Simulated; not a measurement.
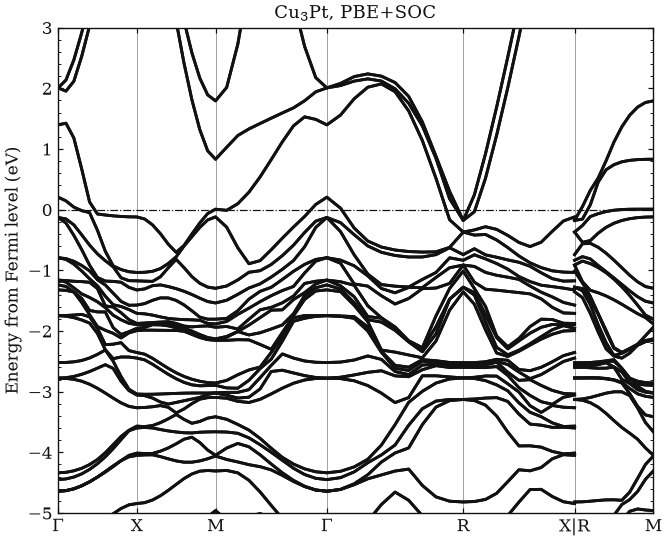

Describe the figure.

Band structure of Cu₃Pt, space group Pm-3m, 4 atoms in the cell, Cu3Pt type. Computed with an electronic-structure code: DFT PBE, spin-orbit coupling, plane waves, PAW, 8×8×8 k mesh, 420 eV cutoff, Gaussian smearing of 0.05 eV. Energies are counted from the Fermi level.

A metal: 8 spinor bands cross the Fermi level along this path (the two partners of a degenerate pair count as two). At Γ the nearest levels lie 0.13 eV below and 0.21 eV above the Fermi level.

Cost: the PBE single point with spin-orbit coupling behind this (4 atoms in its input) took 41 s on 8 threads of Arm Neoverse V1, with a peak memory of 1.2 GiB. The host was shared, so the time is rough. The program was a development build.
